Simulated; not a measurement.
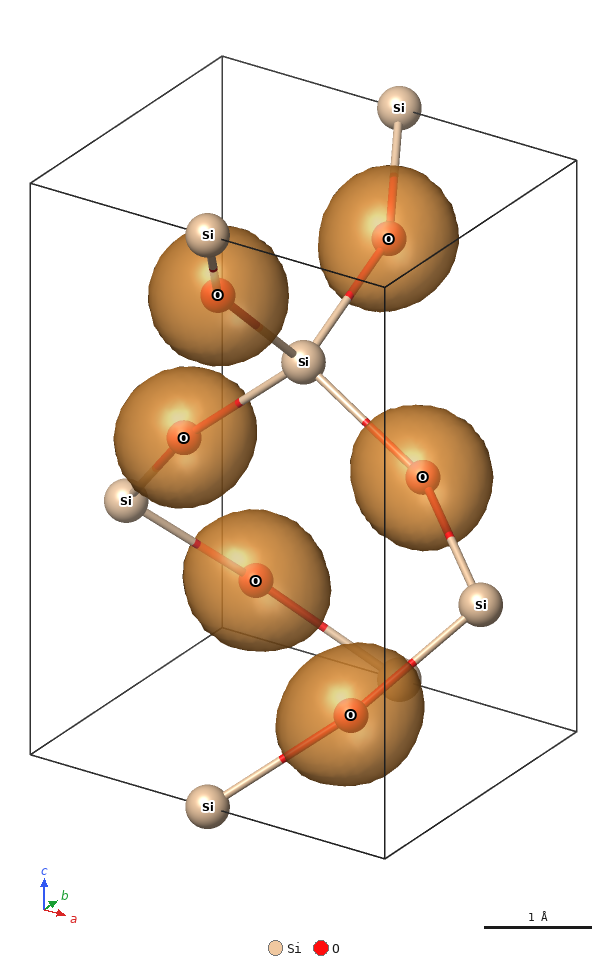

Figure. SiO2. Isosurface of the valence electron density at 1.5 e/Å³ (orange), seen slightly off an axis. Sticks mark near contacts.

Space group P6₄22; a structure from a database of computed crystals, not necessarily the ambient phase; changed on purpose from its base cell (strain +0.0300 x Voigt [1, 1, 0, 0, 0, 0], atoms carried along); not relaxed (largest force 0.5 eV/Å); computed pressure about −10 GPa in this cell.

Theory: DFT r2SCAN, scalar-relativistic, plane waves, PAW.

Question: How is the density connected at this value?

Answer: At this value the density breaks into separate islands; it holds about 50 % of the electrons treated as valence. It bridges none of the near contacts. It is pinched off along the sampled Si–O (1.64 Å) contacts. On the grid the lowest density along these lines, outside the cores, is 0.99 e/Å³ (Si–O, 1.64 Å).

Run time: the r2SCAN single point behind this (9 atoms in its input) took 11 s on 2 threads of Arm Neoverse V2, with a peak memory of 0.63 GiB. The host was shared, and the program was a development build.
